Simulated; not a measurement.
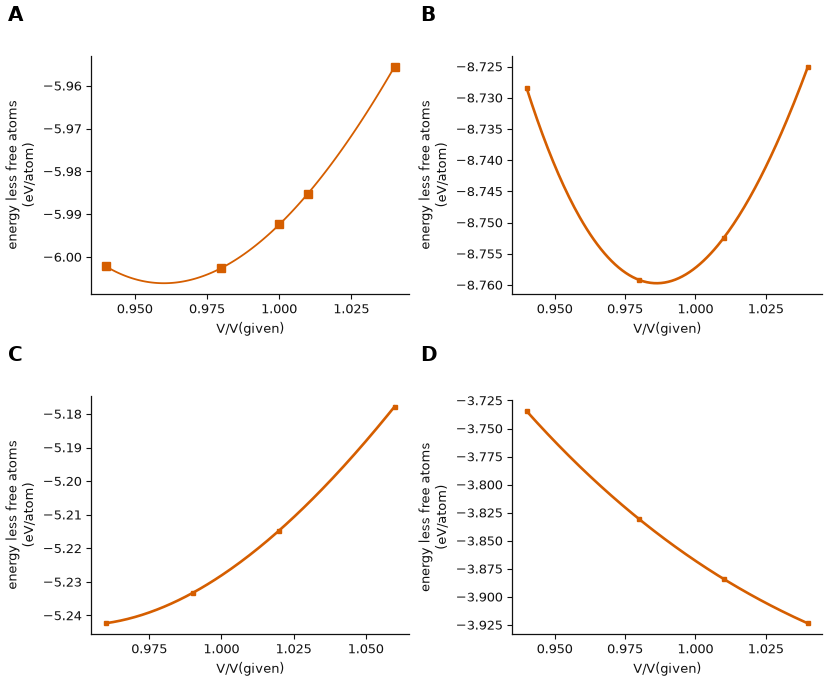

Each panel shows the energy less free atoms against V/V(given) for one of these solids: InSb, Pmmn (No. 59), 23.4 Å³/atom; LuPd₃, Pm-3m (No. 221), 16.4 Å³/atom; ZrGa₃, I4/mmm (No. 139), 17.2 Å³/atom; ZrPt₃, Pm-3m (No. 221), 15.9 Å³/atom.

Computed with an electronic-structure code: periodic Kohn-Sham DFT of a crystal at fixed atoms, scaled to the stated factor times the given cell; pressure positive in compression, energy less spherical unpolarised free atoms. Level: LDA.

Q: Which panel belongs to which solid?

A: A is LuPd₃ (energy less free atoms from −6.0026 eV/atom to −5.9555 eV/atom, V0 15.7 Å³/atom, B0 176 GPa); B is ZrPt₃ (energy less free atoms from −8.7592 eV/atom to −8.7250 eV/atom); C is ZrGa₃ (energy less free atoms from −5.2423 eV/atom to −5.1778 eV/atom); D is InSb (energy less free atoms from −3.9237 eV/atom to −3.7344 eV/atom).

For InSb, limits of the calculation: no spin-orbit coupling on heavy atoms; the volumes run don't bracket the minimum of the energy, so any equilibrium value is extrapolated; the atomic fractions, and in a volume scan the shape, are frozen while scaling, which makes layered, chain and framework solids too stiff.

For LuPd₃, limits of the calculation: no spin-orbit coupling on heavy atoms.

For ZrGa₃, limits of the calculation: the volumes run don't bracket the minimum of the energy, so any equilibrium value is extrapolated; the atomic fractions, and in a volume scan the shape, are frozen while scaling, which makes layered, chain and framework solids too stiff.

For ZrPt₃, limits of the calculation: no spin-orbit coupling on heavy atoms.

Cost: 17 timed runs behind this (inputs of 4 atoms) took 71 s to 3.1 min of wall time each (median 88 s), on one thread of various Arm Neoverse and Intel Xeon processors. Launch command of the longest: `dft run input.yaml --threads 1 --pin off --max-ram 4096MiB --backend cpu --events-out ev --progress --plain --runs-dir out`. The hosts were shared, so the times are rough. The program was a development build.
